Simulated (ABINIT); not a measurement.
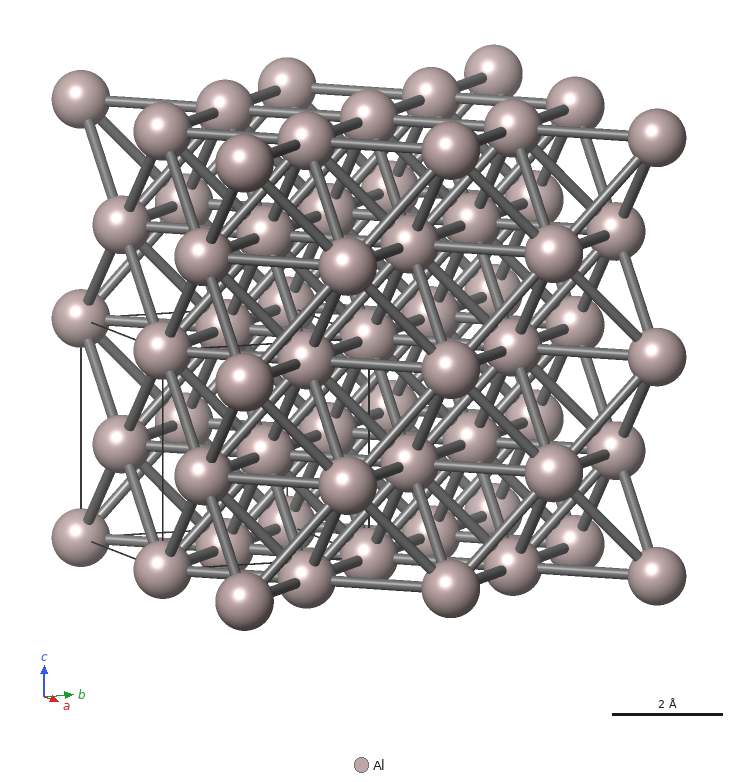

Fig. 1: The structure as given in the input (ball-and-stick view of the cell 4 times as large as that of the calculation, set on its symmetry axes, repeated 2 × 2 × 2, seen slightly off an axis).

# Single-point calculation of Al

Al (Fm-3m, 1 atom in the cell), computed with Kohn-Sham DFT of a periodic cell, BLYP, JTH PAW PBE v2.0, no spin polarisation (ABINIT 10.8.3).

The structure derives from an entry of the Crystallography Open Database.

## The program's output
```
.Version 10.8.3 of ABINIT
 Symmetries : space group Fm -3 m (#225); Bravais cF (face-center cubic)
================================================================================
 Values of the parameters that define the memory need of the present run
     intxc =       0    ionmov =       0      iscf =      17    lmnmax =       8
     lnmax =       4     mgfft =      16  mpssoang =       2    mqgrid =    3001
     natom =       1  nloc_mem =       2    nspden =       1   nspinor =       1
    nsppol =       1      nsym =      48    n1xccc =       1    ntypat =       1
    occopt =       6   xclevel =       2
       mpw =         190          nfft =        4096          nkpt =          56
 PAW method is used; the additional fine FFT grid is defined by:
   mgfftf=        36    nfftf =     46656
================================================================================
================================================================================

--------------------------------------------------------------------------------
------------- Echo of variables that govern the present computation ------------
--------------------------------------------------------------------------------
 -outvars: echo values of preprocessed input variables --------
            acell      1.0000000000E+00  1.0000000000E+00  1.0000000000E+00 Bohr
              amu      2.69815390E+01
             ecut      1.05000000E+01 Hartree
                       outvar_i_n : Printing only first  50 k-points.
              ixc     -106131
                       outvar_i_n : Printing only first  50 k-points.
         kptrlatt       11    0    0      0   11    0      0    0   11
          kptrlen      5.95236774E+01
            natom           1
            nband           6
            ngfft          16      16      16
          ngfftdg          36      36      36
             nkpt          56
            nstep         100
             nsym          48
           ntypat           1
                       prtocc : prtvol=0, do not print more k-points.
           occopt           6
        pawecutdg      4.60000000E+01 Hartree
         pawxcdev           0
           prtden           0
        prtebands           0
           prteig           0
            prtwf           0
            rprim      0.0000000000E+00  3.8263269058E+00  3.8263269058E+00
                       3.8263269058E+00  0.0000000000E+00  3.8263269058E+00
                       3.8263269058E+00  3.8263269058E+00  0.0000000000E+00
          spgroup         225
           tolvrs      1.00000000E-09
           tsmear      1.83747000E-03 Hartree
            typat      1
           useylm           1
                       outvars : Printing only first  50 k-points.
            znucl       13.00000

================================================================================

 chkinp: Checking input parameters for consistency.

================================================================================
== DATASET  1 ==================================================================

--- !DatasetInfo
iteration_state: {dtset: 1, }
dimensions: {natom: 1, nkpt: 56, mband: 6, nsppol: 1, nspinor: 1, nspden: 1, mpw: 190, }
cutoff_energies: {ecut:  10.5, pawecutdg:  46.0, }
electrons: {nelect:   3.00000000E+00, charge:   0.00000000E+00, occopt:   6.00000000E+00, tsmear:   1.83747000E-03, }
meta: {optdriver: 0, ionmov: 0, optcell: 0, iscf: 17, paral_kgb: 0, }
...

 Real(R)+Recip(G) space primitive vectors, cartesian coordinates (Bohr,Bohr^-1):
 R(1)=  0.0000000  3.8263269  3.8263269  G(1)= -0.1306736  0.1306736  0.1306736
 R(2)=  3.8263269  0.0000000  3.8263269  G(2)=  0.1306736 -0.1306736  0.1306736
 R(3)=  3.8263269  3.8263269  0.0000000  G(3)=  0.1306736  0.1306736 -0.1306736
 Unit cell volume ucvol=  1.1204080E+02 bohr^3
 Angles (23,13,12)=  6.00000000E+01  6.00000000E+01  6.00000000E+01 degrees

 Coarse grid specifications (used for wave-functions):

 getcut: wavevector=  0.0000  0.0000  0.0000  ngfft=  16  16  16
         ecut(hartree)=     10.500   => boxcut(ratio)=   2.02704

 Fine grid specifications (used for densities):

 getcut: wavevector=  0.0000  0.0000  0.0000  ngfft=  36  36  36
         ecut(hartree)=     46.000   => boxcut(ratio)=   2.17902

--- Pseudopotential description ------------------------------------------------
- pspini: atom type   1  psp file is ./Al.GGA_PBE-JTH.xml
 Pseudopotential format is: paw10
 basis_size (lnmax)=  4 (lmn_size=  8), orbitals=   0   0   1   1
 Spheres core radius: rc_sph= 1.90363307
 Shapefunction is SIN type: shapef(r)=[sin(pi*r/rshp)/(pi*r/rshp)]**2
 Radius for shape functions =  1.60786206
 Compensation charge density is not taken into account in XC energy/potential

  -1.09563711E+01                                ecore*ucvol(ha*bohr**3)
--------------------------------------------------------------------------------

================================================================================

--- !BeginCycle
iteration_state: {dtset: 1, }
solver: {iscf: 17, nstep: 100, nline: 4, wfoptalg: 10, }
tolerances: {tolvrs: 1.00E-09, }
...

     iter   Etot(hartree)      deltaE(h)  residm     nres2
 ETOT  1  -2.0518073726311    -2.052E+00 2.923E-01 4.012E-01
 ETOT  2  -2.0675463020219    -1.574E-02 3.386E-03 4.814E-02
 ETOT  3  -2.0675837340468    -3.743E-05 5.737E-04 5.118E-03
 ETOT  4  -2.0675906360178    -6.902E-06 2.533E-04 5.854E-05
 ETOT  5  -2.0675904884110     1.476E-07 3.289E-04 2.133E-06
 ETOT  6  -2.0675904615011     2.691E-08 1.929E-04 2.369E-08
 ETOT  7  -2.0675904604791     1.022E-09 1.985E-04 3.094E-09
 ETOT  8  -2.0675904602719     2.072E-10 3.687E-04 6.427E-11

 At SCF step    8       nres2   =  6.43E-11 < tolvrs=  1.00E-09 =>converged.

 Cartesian components of stress tensor (hartree/bohr^3)
  sigma(1 1)= -1.13097950E-04  sigma(3 2)=  0.00000000E+00
  sigma(2 2)= -1.13097950E-04  sigma(3 1)=  0.00000000E+00
  sigma(3 3)= -1.13097950E-04  sigma(2 1)=  0.00000000E+00

--- !ResultsGS
iteration_state: {dtset: 1, }
comment   : Summary of ground state results
lattice_vectors:
- [  0.0000000,   3.8263269,   3.8263269, ]
- [  3.8263269,   0.0000000,   3.8263269, ]
- [  3.8263269,   3.8263269,   0.0000000, ]
lattice_lengths: [   5.41124,    5.41124,    5.41124, ]
lattice_angles: [ 60.000,  60.000,  60.000, ] # degrees, (23, 13, 12)
lattice_volume:   1.1204080E+02
convergence: {deltae:  2.072E-10, res2:  6.427E-11, residm:  3.687E-04, diffor: null, }
etotal    :  -2.06759046E+00
entropy   :   0.00000000E+00
fermie    :   3.41002849E-01
cartesian_stress_tensor: # hartree/bohr^3
- [ -1.13097950E-04,   0.00000000E+00,   0.00000000E+00, ]
- [  0.00000000E+00,  -1.13097950E-04,   0.00000000E+00, ]
- [  0.00000000E+00,   0.00000000E+00,  -1.13097950E-04, ]
pressure_GPa:   3.3275E+00
xred      :
- [  0.0000E+00,   0.0000E+00,   0.0000E+00, Al]
cartesian_forces: # hartree/bohr
- [ -0.00000000E+00,  -0.00000000E+00,  -0.00000000E+00, ]
force_length_stats: {min:   0.00000000E+00, max:   0.00000000E+00, mean:   0.00000000E+00, }
...

 Integrated electronic density in atomic spheres:
 ------------------------------------------------
 Atom  Sphere_radius  Integrated_density
    1        1.90363          0.76411036

================================================================================

 ----iterations are completed or convergence reached----

 Mean square residual over all n,k,spin=   14.100E-07; max=  36.874E-05
 reduced coordinates (array xred) for    1 atoms
       0.000000000000      0.000000000000      0.000000000000
 rms dE/dt=  0.0000E+00; max dE/dt=  0.0000E+00; dE/dt below (all hartree)
    1       0.000000000000      0.000000000000      0.000000000000

 cartesian coordinates (angstrom) at end:
    1      0.00000000000000     0.00000000000000     0.00000000000000

 cartesian forces (hartree/bohr) at end:
    1     -0.00000000000000    -0.00000000000000    -0.00000000000000
 frms,max,avg= 0.0000000E+00 0.0000000E+00   0.000E+00  0.000E+00  0.000E+00 h/b

 cartesian forces (eV/Angstrom) at end:
    1     -0.00000000000000    -0.00000000000000    -0.00000000000000
 frms,max,avg= 0.0000000E+00 0.0000000E+00   0.000E+00  0.000E+00  0.000E+00 e/A
 length scales=  1.000000000000  1.000000000000  1.000000000000 bohr
              =  0.529177210544  0.529177210544  0.529177210544 angstroms
 Fermi (or HOMO) energy (hartree) =   0.34100   Average Vxc (hartree)=  -0.34136
 Eigenvalues (hartree) for nkpt=  56  k points:
 kpt#   1, nband=  6, wtk=  0.00075, kpt=  0.0000  0.0000  0.0000 (reduced coord)
  -0.06803    0.80837    0.80837    0.80837    0.84638    0.84638
      occupation numbers for kpt#   1
   2.00000    0.00000    0.00000    0.00000    0.00000    0.00000
 prteigrs : prtvol=0 or 1, do not print more k-points.

--- !EnergyTerms
iteration_state     : {dtset: 1, }
comment             : Components of total free energy in Hartree
kinetic             :  8.27151738189979E-01
hartree             :  4.46453368765130E-03
xc                  : -1.01859995231484E+00
Ewald energy        : -2.69604242416377E+00
psp_core            : -9.77891168816538E-02
local_psp           :  2.55033360520830E-01
PAW spherical_terms :  6.58205517026567E-01
internal            : -2.06757634393524E+00
'-kT*entropy'       : -2.00029438144189E-05
total_energy        : -2.06759634687905E+00
total_energy_eV     : -5.62621627957051E+01
...

--- !EnergyTermsDC
iteration_state     : {dtset: 1, }
comment             : '"Double-counting" decomposition of free energy'
band_energy         :  5.32586300398536E-01
Ewald energy        : -2.69604242416377E+00
psp_core            : -9.77891168816538E-02
xc_dc               :  1.86592092114997E-02
PAW spherical_terms :  1.75015574107335E-01
internal            : -2.06757045732805E+00
'-kT*entropy'       : -2.00029438144189E-05
total_energy_dc     : -2.06759046027186E+00
total_energy_dc_eV  : -5.62620026129633E+01
...

--- !EnergyTermsWithPAWCore
iteration_state     : {dtset: 1, }
comment             : 'Components of total free energy, including PAW core contributions'
Total energy        : -2.42931340732800E+02
Total energy DC     : -2.42931334846193E+02
Total energy (eV)   : -6.61049854393425E+03
Total energy DC (eV): -6.61049838375150E+03
...

 Cartesian components of stress tensor (hartree/bohr^3)
  sigma(1 1)= -1.13097950E-04  sigma(3 2)=  0.00000000E+00
  sigma(2 2)= -1.13097950E-04  sigma(3 1)=  0.00000000E+00
  sigma(3 3)= -1.13097950E-04  sigma(2 1)=  0.00000000E+00

-Cartesian components of stress tensor (GPa)         [Pressure=  3.3275E+00 GPa]
- sigma(1 1)= -3.32745655E+00  sigma(3 2)=  0.00000000E+00
- sigma(2 2)= -3.32745655E+00  sigma(3 1)=  0.00000000E+00
- sigma(3 3)= -3.32745655E+00  sigma(2 1)=  0.00000000E+00

== END DATASET(S) ==============================================================
================================================================================

 -outvars: echo values of variables after computation  --------
            acell      1.0000000000E+00  1.0000000000E+00  1.0000000000E+00 Bohr
           etotal     -2.0675904603E+00
            fcart     -0.0000000000E+00 -0.0000000000E+00 -0.0000000000E+00
            rprim      0.0000000000E+00  3.8263269058E+00  3.8263269058E+00
                       3.8263269058E+00  0.0000000000E+00  3.8263269058E+00
                       3.8263269058E+00  3.8263269058E+00  0.0000000000E+00
           strten     -1.1309794950E-04 -1.1309794950E-04 -1.1309794950E-04
                       0.0000000000E+00  0.0000000000E+00  0.0000000000E+00
 Calculation completed.
```

This output came from the following input.

## Input file
```
pp_dirpath "./"
pseudos "Al.GGA_PBE-JTH.xml"

acell 3*1.0
rprim
     0.0000000000     3.8263269058     3.8263269058
     3.8263269058     0.0000000000     3.8263269058
     3.8263269058     3.8263269058     0.0000000000
ntypat 1
znucl 13
natom 1
typat 1
xred
     0.0000000000     0.0000000000     0.0000000000

ecut 10.5
pawecutdg 46.0
pawxcdev 0

kptopt 1
ngkpt 11 11 11
nshiftk 1
shiftk 0.0 0.0 0.0

ixc -106131

nband 6
occopt 6
tsmear 0.00183747

nstep 100
tolvrs 1.0e-9

iomode 3
prtwf 0
prtden 0
prteig 0
prtebands 0
```

Command:
```bash
abinit run.abi > log 2>&1
```

## Summary

| quantity | value |
| --- | --- |
| outcome | converged |
| space group (tolerance 0.01 Å) | Fm-3m (225) |
| electrons treated | 3 |
| free energy | −56.2620 eV |
| Fermi energy | 9.279 eV |
| gap on the k-point mesh | none (metallic) |
| pressure | 3.33 GPa |
| largest force (length of the vector) | under 0.001 eV/Å |
| hardware | 1 thread of Arm Neoverse V1, 24 GiB of memory available, shared host |
| wall time | 2.9 s |
| peak memory | 0.07 GiB |
